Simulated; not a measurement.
**Single-point calculation of HfMo₁₁Te₂₄ (charge −1) (part 1 of 2)**

System: HfMo₁₁Te₂₄ (defect cell, 36 atoms in the cell, total charge −1).
Method: DFT PBE, scalar-relativistic, plane waves, PAW, spin-polarised.

The structure derives from a Materials Project entry. Figures and captions count atoms from 1; the log counts them from 0 in places.

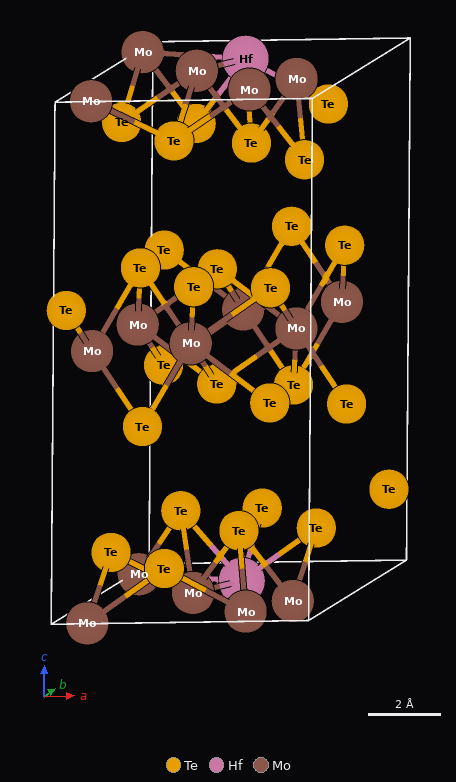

Figure 1. The input geometry (ball-and-stick view of the cell of the calculation, seen slightly off an axis). An atom can appear more than once, as a periodic image.

Input
```yaml
crystal:
  lattice:
    - [-6.34645, 3.494216, 0.0]
    - [-6.346449, -6.988432, 0.0]
    - [-0.549025, 0.0, 14.856159]
  atoms:
    - { symbol: Te, position: [0.734074497, 0.8665921396, 0.8909320021] }
    - { symbol: Te, position: [0.06021935, 0.5261987901, 0.8998557704] }
    - { symbol: Te, position: [0.3899666384, 0.193216599, 0.9006793805] }
    - { symbol: Te, position: [0.4445998317, 0.9829381966, 0.1055274529] }
    - { symbol: Te, position: [0.7857415621, 0.6384070805, 0.1048783423] }
    - { symbol: Te, position: [0.1151892332, 0.3047769261, 0.1014875444] }
    - { symbol: Te, position: [0.2196223761, 0.8700462178, 0.8570276309], spin: 0.2 }
    - { symbol: Te, position: [0.5660523097, 0.5236099, 0.8569673678], spin: 0.2 }
    - { symbol: Te, position: [0.8960708957, 0.1980363482, 0.8603457691] }
    - { symbol: Te, position: [0.9411783373, 0.9698463134, 0.1396017048] }
    - { symbol: Te, position: [0.2621532116, 0.6291943359, 0.1427833252], spin: 0.2 }
    - { symbol: Te, position: [0.6110605235, 0.3053330073, 0.1397157389] }
    - { symbol: Te, position: [0.8700891404, 0.6854647401, 0.6404126956] }
    - { symbol: Te, position: [0.2031375841, 0.3522567863, 0.6404216052] }
    - { symbol: Te, position: [0.5366658637, 0.0188365148, 0.6404541342] }
    - { symbol: Te, position: [0.6266492694, 0.8138616388, 0.3595964125] }
    - { symbol: Te, position: [0.9596982057, 0.480529021, 0.3593181053] }
    - { symbol: Te, position: [0.2931118991, 0.1474705648, 0.3595331767] }
    - { symbol: Te, position: [0.3753331138, 0.6871807764, 0.5985677799] }
    - { symbol: Te, position: [0.708744666, 0.3537563259, 0.5984544945] }
    - { symbol: Te, position: [0.0419062551, 0.0208073147, 0.5983071388] }
    - { symbol: Te, position: [0.1214790284, 0.8124514196, 0.401329211] }
    - { symbol: Te, position: [0.4548682815, 0.4790696037, 0.4014772344] }
    - { symbol: Te, position: [0.7877991937, 0.1456882058, 0.4014174655] }
    - { symbol: Hf, position: [0.4610316391, 0.7346115611, 0.9948270879], spin: 0.2 }
    - { symbol: Mo, position: [0.789551842, 0.3924767325, 0.9934408239] }
    - { symbol: Mo, position: [0.1157063343, 0.0644415044, 0.9934860674] }
    - { symbol: Mo, position: [0.0464406397, 0.7722050834, 0.0061168074] }
    - { symbol: Mo, position: [0.384681326, 0.4369076599, 0.0068706066] }
    - { symbol: Mo, position: [0.7149327035, 0.1064388778, 0.0067999891] }
    - { symbol: Mo, position: [0.3813019354, 0.9393381143, 0.4914544348] }
    - { symbol: Mo, position: [0.7150477292, 0.6055245228, 0.4914436845] }
    - { symbol: Mo, position: [0.0477170509, 0.273033768, 0.4913022231] }
    - { symbol: Mo, position: [0.7821723492, 0.8935303003, 0.5084763773] }
    - { symbol: Mo, position: [0.1154751371, 0.5602635124, 0.5083974634] }
    - { symbol: Mo, position: [0.4484474468, 0.2270037631, 0.508550701] }
magnetization:
  spin_polarized: true
total_charge: -1
basis:
  ecutwfc: 420
  fft_grid_basis: typed
kpoints:
  mp_grid: { grid: [2, 1, 1] }
hamiltonian:
  xc: pbe
  pseudopotentials: { kind: paw }
scf:
  occupations: { method: gaussian, width: 0.05 }
output:
  forces: true
  stress: false
  eigenvalues: true
  bader: true
  write_density: true
  volumetric_format: npy
  populations: true
```

Run as:
```bash
dft run input.yaml --threads 8 --pin off --max-ram 16384MiB --backend cpu --events-out ev --progress --plain --runs-dir out
```

Output
```
Engine: dft, aarch64-unknown-linux-gnu
Pseudopotentials: kind: paw
Pseudopotential: Te, paw, valence charge 16, recommended cutoff 420 eV (normal), Te.paw
Pseudopotential: Hf, paw, valence charge 26, recommended cutoff 420 eV (normal), Hf.paw
Pseudopotential: Mo, paw, valence charge 14, recommended cutoff 420 eV (normal), Mo.paw
Functional definition: PBE
  parameter kappa = 0.804
  parameter beta = 0.06672455060314922
  exchange = pbe_x(kappa = kappa, mu = beta*pi^2/3)
  correlation = pbe_c(beta = beta)
Crystal: 36 atoms, lattice volume = 988.345 Å³
Basis set: ecut = 420 eV, 19287 PW (Γ), exchange–correlation on 100×128×200 points (8 copies of the dense FFT grid, shifted against one another)
Bands: 340, of which v1, the nominal top of the filled ones, is band 283 counted from 1 (282 counted from 0)
Symmetry: 1 space group operations
Space group: P1 (ITA 1), of the structure as read, at distance tolerance 1.0e-4 Å
Magnetic group: BNS 1.1 (UNI 1), of the structure as read, at distance tolerance 1.0e-4 Å
k-points: 2
Non-local potential: Te, projectors of the file, l = 0: 2, l = 1: 2, l = 2: 2, l = 3: 2
Non-local potential: Hf, projectors of the file, l = 0: 3, l = 1: 2, l = 2: 2, l = 3: 3
Non-local potential: Mo, projectors of the file, l = 0: 3, l = 1: 2, l = 2: 2, l = 3: 1
PAW form: soft (Blöchl's): semilocal exchange-correlation on the pseudo side does not see the compensation charge
PAW one-centre angular grid: Te, 590 points (default); XC on 64 Gauss nodes
PAW one-centre angular grid: Hf, 590 points (default); XC on 64 Gauss nodes
PAW one-centre angular grid: Mo, 590 points (default); XC on 64 Gauss nodes
Starting moments: Σ|m| = 0.8 μB on 4 of 36 sites
Initial wavefunctions: pseudopotential atomic-orbital guess
Functional: x = pbe(κ = 0.804, μ = 0.2195149727645171), c = pbe(β = 0.06672455060314922)
SCF iter   1: F=—  HF=-237782.728343 eV  |F-HF|=—  |Δ(HF+E_count)|=         —  Δρ=3.70e-2 (↑3.64e-2 ↓3.70e-2)  dr2=4.50e2  dr2_m=1.12e-2  M=0.084 μB ∫|m|=0.157 μB  β_m=0.30  ethr=3.10e-3  ⟨swp⟩=6.0  Hψ=4885  notcnv=0  defer=38
Mixer restart at iter 1: flushing history
preconditioner: auto → Resta (q_TF=auto, 2.486 Å⁻¹)  ε∞=6.4  [insulator: Δε(μ)=0.077 eV  Ē_g=7.426 eV  σ=0.050 eV  W_gap=0.71  n_scr=254 (ndim 8)  ℏωp=17.3 eV  f_vac=0.051  D(μ)=14.88/eV (n_scr^D=74)  ε∞_Penn≈6.4]
spin=Collinear: Resta preconditioning applied to the charge; magnetization (m = ρ↑ − ρ↓) channel mixes plain (no charge-response kernel on spin).
SCF iter   2: F=—  HF=-237765.967872 eV  |F-HF|=—  |Δ(HF+E_count)|=    1.68e1  Δρ=2.45e-2 (↑2.42e-2 ↓2.45e-2)  dr2=1.24e2  dr2_m=5.75e-3  M=0.129 μB ∫|m|=0.163 μB  β_m=0.28  ethr=3.10e-3  ⟨swp⟩=3.0  Hψ=2364  notcnv=0  defer=198
preconditioner: auto → Kerker (q_TF=auto, 2.486 Å⁻¹)  [metal: Δε(μ)=0.009 eV  Ē_g=7.856 eV  σ=0.050 eV  W_gap=0.10  n_scr=254 (ndim 8)  ℏωp=17.9 eV  f_vac=0.052  D(μ)=53.40/eV (n_scr^D=514)]
spin=Collinear: Kerker preconditioning applied to the charge; magnetization (m = ρ↑ − ρ↓) channel mixes plain (no charge-response kernel on spin).
SCF iter   3: F=—  HF=-237760.976579 eV  |F-HF|=—  |Δ(HF+E_count)|=    4.99e0  Δρ=1.55e-2 (↑1.51e-2 ↓1.55e-2)  dr2=2.89e1  dr2_m=4.59e-3  M=0.000 μB ∫|m|=0.089 μB  β_m=0.49  ethr=3.10e-3  ⟨swp⟩=3.0  Hψ=1626  notcnv=0  defer=186
SCF iter   4: F=—  HF=-237756.282489 eV  |F-HF|=—  |Δ(HF+E_count)|=    4.69e0  Δρ=5.41e-3 (↑5.39e-3 ↓5.41e-3)  dr2=9.07e0  dr2_m=1.86e-4  M=-0.003 μB ∫|m|=0.037 μB  β_m=0.54  ethr=3.10e-3  ⟨swp⟩=3.0  Hψ=1866  notcnv=0  defer=186
SCF iter   5: F=—  HF=-237756.074919 eV  |F-HF|=—  |Δ(HF+E_count)|=   2.08e-1  Δρ=3.70e-3 (↑3.67e-3 ↓3.70e-3)  dr2=2.53e0  dr2_m=3.68e-5  M=-0.004 μB ∫|m|=0.022 μB  β_m=0.54  ethr=1.61e-3  ⟨swp⟩=2.0  Hψ=2701  notcnv=0  defer=193
SCF iter   6: F=—  HF=-237756.045242 eV  |F-HF|=—  |Δ(HF+E_count)|=   2.97e-2  Δρ=1.93e-3 (↑1.93e-3 ↓1.93e-3)  dr2=6.25e-1  dr2_m=8.66e-6  M=-0.004 μB ∫|m|=0.012 μB  β_m=0.62  ethr=4.48e-4  ⟨swp⟩=2.0  Hψ=1823  notcnv=0  defer=195
SCF iter   7: F=—  HF=-237755.971495 eV  |F-HF|=—  |Δ(HF+E_count)|=   7.37e-2  Δρ=1.28e-3 (↑1.28e-3 ↓1.28e-3)  dr2=2.88e-1  dr2_m=2.00e-6  M=-0.002 μB ∫|m|=0.005 μB  β_m=0.65  ethr=1.11e-4  ⟨swp⟩=2.0  Hψ=1823  notcnv=0  defer=195
SCF iter   8: F=—  HF=-237755.949188 eV  |F-HF|=—  |Δ(HF+E_count)|=   2.23e-2  Δρ=9.66e-4 (↑9.66e-4 ↓9.66e-4)  dr2=1.54e-1  dr2_m=5.31e-7  M=-0.000 μB ∫|m|=0.002 μB  β_m=0.63  ethr=5.10e-5  ⟨swp⟩=2.0  Hψ=2525  notcnv=0  defer=195
preconditioner: auto → Resta (q_TF=auto, 2.486 Å⁻¹)  ε∞=6.5  [insulator: Δε(μ)=0.101 eV  Ē_g=7.616 eV  σ=0.050 eV  W_gap=0.84  n_scr=254 (ndim 8)  ℏωp=17.9 eV  f_vac=0.062  D(μ)=11.02/eV (n_scr^D=44)  ε∞_Penn≈6.5]
spin=Collinear: Resta preconditioning applied to the charge; magnetization (m = ρ↑ − ρ↓) channel mixes plain (no charge-response kernel on spin).
SCF iter   9: F=—  HF=-237755.958678 eV  |F-HF|=—  |Δ(HF+E_count)|=   9.49e-3  Δρ=8.31e-4 (↑8.31e-4 ↓8.30e-4)  dr2=7.80e-2  dr2_m=2.63e-7  M=-0.000 μB ∫|m|=0.002 μB  β_m=0.60  ethr=2.72e-5  ⟨swp⟩=2.0  Hψ=2606  notcnv=0  defer=196
SCF iter  10: F=—  HF=-237755.960879 eV  |F-HF|=—  |Δ(HF+E_count)|=   2.20e-3  Δρ=5.43e-4 (↑5.43e-4 ↓5.43e-4)  dr2=3.92e-2  dr2_m=2.65e-7  M=-0.001 μB ∫|m|=0.001 μB  β_m=0.54  ethr=1.38e-5  ⟨swp⟩=2.0  Hψ=1748  notcnv=0  defer=195
SCF iter  11: F=—  HF=-237755.959806 eV  |F-HF|=—  |Δ(HF+E_count)|=   1.07e-3  Δρ=2.15e-4 (↑2.14e-4 ↓2.15e-4)  dr2=5.34e-3  dr2_m=1.05e-7  M=-0.000 μB ∫|m|=0.001 μB  β_m=0.51  ethr=6.93e-6  ⟨swp⟩=2.0  Hψ=1430  notcnv=0  defer=195
SCF iter  12: F=—  HF=-237755.960001 eV  |F-HF|=—  |Δ(HF+E_count)|=   1.95e-4  Δρ=1.18e-4 (↑1.18e-4 ↓1.18e-4)  dr2=1.26e-3  dr2_m=5.01e-8  M=-0.000 μB ∫|m|=0.001 μB  β_m=0.60  ethr=9.45e-7  ⟨swp⟩=2.0  Hψ=1830  notcnv=0  defer=195
SCF iter  13: F=—  HF=-237755.960655 eV  |F-HF|=—  |Δ(HF+E_count)|=   6.54e-4  Δρ=1.13e-4 (↑1.13e-4 ↓1.13e-4)  dr2=1.49e-3  dr2_m=1.05e-8  M=-0.000 μB ∫|m|=0.000 μB  β_m=0.54  ethr=2.23e-7  ⟨swp⟩=2.0  Hψ=2490  notcnv=0  defer=195
SCF iter  14: F=—  HF=-237755.960770 eV  |F-HF|=—  |Δ(HF+E_count)|=   1.15e-4  Δρ=6.30e-5 (↑6.28e-5 ↓6.30e-5)  dr2=3.90e-4  dr2_m=5.16e-9  M=-0.000 μB ∫|m|=0.000 μB  β_m=0.51  ethr=2.23e-7  ⟨swp⟩=2.0  Hψ=2490  notcnv=0  defer=195
SCF iter  15: F=—  HF=-237755.960822 eV  |F-HF|=—  |Δ(HF+E_count)|=   5.17e-5  Δρ=3.30e-5 (↑3.30e-5 ↓3.28e-5)  dr2=2.24e-4  dr2_m=1.86e-9  M=-0.000 μB ∫|m|=0.000 μB  β_m=0.45  ethr=6.91e-8  ⟨swp⟩=2.0  Hψ=1690  notcnv=0  defer=195
SCF iter  16: F=—  HF=-237755.960834 eV  |F-HF|=—  |Δ(HF+E_count)|=   1.16e-5  Δρ=1.72e-5 (↑1.72e-5 ↓1.71e-5)  dr2=2.77e-5  dr2_m=1.14e-9  M=-0.000 μB ∫|m|=0.000 μB  β_m=0.56  ethr=3.96e-8  ⟨swp⟩=1.0  Hψ=1360  notcnv=0  defer=195
SCF iter  17: F=—  HF=-237755.960845 eV  |F-HF|=—  |Δ(HF+E_count)|=   1.16e-5  Δρ=1.33e-5 (↑1.32e-5 ↓1.33e-5)  dr2=2.12e-5  dr2_m=4.67e-10  M=-0.000 μB ∫|m|=0.000 μB  β_m=0.60  ethr=4.91e-9  ⟨swp⟩=2.0  Hψ=2490  notcnv=0  defer=195
SCF iter  18: F=—  HF=-237755.960851 eV  |F-HF|=—  |Δ(HF+E_count)|=   5.56e-6  Δρ=9.19e-6 (↑9.14e-6 ↓9.19e-6)  dr2=1.16e-5  dr2_m=1.51e-10  M=-0.000 μB ∫|m|=0.000 μB  β_m=0.53  ethr=3.75e-9  ⟨swp⟩=2.0  Hψ=1798  notcnv=0  defer=195
SCF iter  19: F=—  HF=-237755.960852 eV  |F-HF|=—  |Δ(HF+E_count)|=   1.04e-6  Δρ=4.35e-6 (↑4.33e-6 ↓4.35e-6)  dr2=2.08e-6  dr2_m=4.22e-11  M=-0.000 μB ∫|m|=0.000 μB  β_m=0.47  ethr=2.05e-9  ⟨swp⟩=2.0  Hψ=2484  notcnv=0  defer=195
SCF iter  20: F=—  HF=-237755.960852 eV  |F-HF|=—  |Δ(HF+E_count)|=   2.71e-7  Δρ=1.97e-6 (↑1.97e-6 ↓1.96e-6)  dr2=4.52e-7  dr2_m=1.80e-11  M=-0.000 μB ∫|m|=0.000 μB  β_m=0.55  ethr=3.68e-10  ⟨swp⟩=2.0  Hψ=2480  notcnv=0  defer=195
SCF iter  21: F=—  HF=-237755.960852 eV  |F-HF|=—  |Δ(HF+E_count)|=   2.45e-7  Δρ=1.63e-6 (↑1.60e-6 ↓1.63e-6)  dr2=2.64e-7  dr2_m=8.18e-12  M=-0.000 μB ∫|m|=0.000 μB  β_m=0.65  ethr=8.00e-11  ⟨swp⟩=2.0  Hψ=2490  notcnv=0  defer=195
SCF iter  22: F=—  HF=-237755.960852 eV  |F-HF|=—  |Δ(HF+E_count)|=   1.15e-7  Δρ=1.30e-6 (↑1.30e-6 ↓1.29e-6)  dr2=2.30e-7  dr2_m=2.52e-12  M=-0.000 μB ∫|m|=0.000 μB  β_m=0.54  ethr=4.68e-11  ⟨swp⟩=2.0  Hψ=2490  notcnv=0  defer=195
SCF iter  23: F=-237755.960852 eV  HF=-237755.960852 eV  |F-HF|=1.77e-8  |Δ(HF+E_count)|=  1.75e-10  Δρ=4.75e-7 (↑4.75e-7 ↓4.75e-7)  dr2=3.24e-8  dr2_m=4.70e-13  M=-0.000 μB ∫|m|=0.000 μB  ethr=1.77e-11  ⟨swp⟩=11.8  Hψ=7729  notcnv=0
SCF 1 converged in 23 iterations: F = -237755.960852 eV  dr2 = 3.24e-8
  greatest PAW one-centre occupation: 0.998 electrons in one spin orbital (limit 2), on the Mo atom at site 25 (counted from 0), in its partial waves of l = 0
```

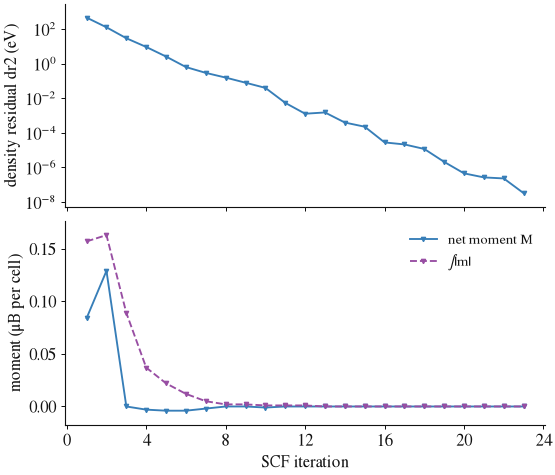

Figure 2. Convergence of the self-consistent field: density residual dr2 and magnetic moment against the SCF iteration. The residual falls almost steadily, with no more than small rises. The net moment goes from 0.1 to 0.0 μB per cell, and ∫|m| falls to zero.

```
WARN: the starting moments were not kept: the SCF closed with an absolute magnetisation of 6.0e-6 μB, where they sum to 0.8 μB in size (4 sites). That is at most 0.1 of that sum. Measured as dr2_m measures the in/out step, that magnetisation stands 8.2e-13 eV from none, at or under the dr2_threshold of 1.0e-7 eV: it is no larger than a step whose dr2_m would equal this threshold. The system may hold no moment; this SCF shows only that its start led to no more than that. To try another start: raise the starting moments (crystal.atoms[].spin, magnetization.per_species, magnetization.initial_magnetization, or on a non-collinear deck that types none of these the spinor_matrix: blocks that start its atoms; where the total moment is fixed, keep their sum and leave initial_magnetization as it is; typed ones take the place of any that the run laid by itself, positive ones on a crystal's lanthanoids without a Hubbard term where scf.initial_density.shell_occupations: [] is typed) or, if the notice of its spin-set hold's release reads "site moments contracting" or "site moments show no strong build", lengthen the hold (scf.mixing.spin_hold: { on: { confirm: 4 } }). Each may lead to a state that holds a moment. A second SCF, from the converged charge density, with the starting moments and any scf.initial_density.shell_occupations laid on it anew, would have followed, and was not run: the deck does not ask for one (magnetization.retry_lost_moments is false, the default). To let it run, set magnetization.retry_lost_moments: true and run the deck again, where that key's refused combinations let it; where memory then withholds it, that run's warning says so.
SCF converged after 23 iterations
Magnetization: -0.0000 μB (282.5000 up, 282.5000 down)
Absolute magnetization: 0.0000 μB (∫|ρ↑−ρ↓|, with the PAW one-centre terms)
Spin contamination: 0.0000 ħ² per cell (⟨S²⟩ above its minimum at these occupations)
Per-site moments (μB) at R_I (Å): [(-2.1340956804733585e-7, 1.1730740746528074), (-9.176801317438518e-8, 1.1640320278017096), (-6.461947254512128e-8, 1.160980528237794), (-7.762923221869705e-8, 1.1766804328344669), (-1.324682817204816e-7, 1.1778323531243797), (-5.793763325447617e-8, 1.1595490454401616), (-6.565429673275318e-8, 1.1293091543747755), (-7.355290460799132e-8, 1.1243024475039824), (-1.2482942840521065e-8, 1.1060303320403158), (1.586165889047788e-8, 1.1183155827973112), (-1.0993444134047185e-7, 1.1284444775561813), (2.2000590546981595e-8, 1.1126755151203145), (-3.7145146443068426e-9, 1.1163525848425853), (3.900916496812149e-9, 1.115660046468409), (-2.955693612864371e-9, 1.1165036927034213), (-6.543898019306412e-9, 1.1159269914539502), (-5.10222842658829e-9, 1.1154261811035087), (-7.910705419059366e-10, 1.115715503094962), (-1.6876663861041077e-8, 1.171010920049899), (6.030573210578446e-9, 1.1696084726791502), (-4.47738786122228e-9, 1.1707848096880478), (-7.650159714932536e-9, 1.170980399193609), (-7.185095805286937e-9, 1.170568869035251), (-6.648081528692207e-9, 1.1706373187317185), (-8.044331455199678e-8, 1.1634314277322753), (-5.285891608018738e-7, 1.1145316826403986), (-2.771092449103276e-7, 1.1060303320403158), (3.100514654787508e-7, 1.1241396771241052), (1.6531075080103796e-7, 1.1126755151203145), (-7.662068732545051e-7, 1.1183155827973112), (6.546983559545823e-8, 1.1159269914539502), (-3.690249339012822e-8, 1.1154261811035087), (-8.779775046968082e-8, 1.115715503094962), (-4.341524171572986e-8, 1.1165036927034213), (1.782981485027571e-8, 1.1163525848425853), (-3.43971371661003e-8, 1.115660046468409)]
Free energy (F): -237755.960852 eV
Harris-Foulkes:  -237755.960852 eV  (|F-HF|=1.77e-8)
Internal energy: -237755.938726 eV  (E = F + TS)
E sigma→0 (E₀):  -237755.949789 eV
Entropy (-TS):   -0.022127 eV (-0.615 meV/atom)
Fermi energy:    11.374406 eV
--- Per-component energies (eV) ---
  E_band       = -7608.473171
  E_kinetic    = 9626.815458
  E_local      = -58987.814813  (includes V_loc(G=0)·N_el)
  E_nonlocal   = -7107.605537
  E_hartree    = 31724.490439
  E_xc         = -5311.707890
  E_vxc        = -5298.718971  (∫ρ·V_xc dr)
  E_paw        = -154046.310042  (= ΣΔE_a)
  E_vpaw       = -9290.130965  (= ΣTr[D̂ρ^β])
  E_aug_tail   = -0.003978  (compensation charges beyond the density's cutoff)
  E_ewald      = -53653.802362
  E_smearing   = -0.022127  (= −TS)
  E_closure    = -0.000000  (closes the sum)
  E_deformation_potential = -16.732786  (in the stress; not in F)
  Σ components = -237755.960852   (vs F -237755.960852, Δ=0.00e0)
```

The run behind this (36 atoms in its input) took 75 s (wall time) on 8 threads of Arm Neoverse V2, with a peak memory of 5 GiB. The host was shared with other jobs. The program was a development build.
